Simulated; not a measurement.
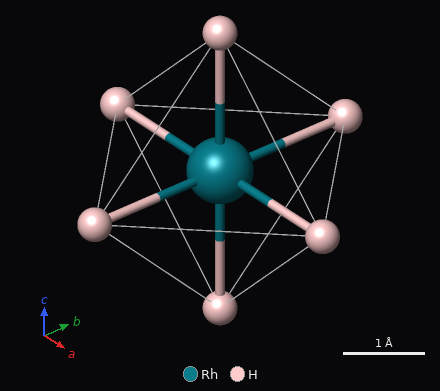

Coordination of Rh in HRh (Fm-3m). The shape measure S (0 to 100) is the computed least-squares distance from an ideal polyhedron; S = 0 means ideal. The structure is the input geometry of an electronic-structure calculation and need not be at equilibrium.

> What geometry does the central atom have?

RhH6: an essentially ideal octahedron (coordination number 6, S = 0.00; next best trigonal prism, S = 16.7).

> Does the central atom sit at the centroid of its ligands?

Yes, to within 0.01 Å; the site symmetry is m-3m.

> How long are the bonds?

6 × Rh–H 2.01 Å. The next neighbour, not counted, lies at 2.85 Å.

Cost: the PBE single point behind this (2 atoms in its input) took 3.8 s of wall time on one thread (processor not recorded). The program was a development build.
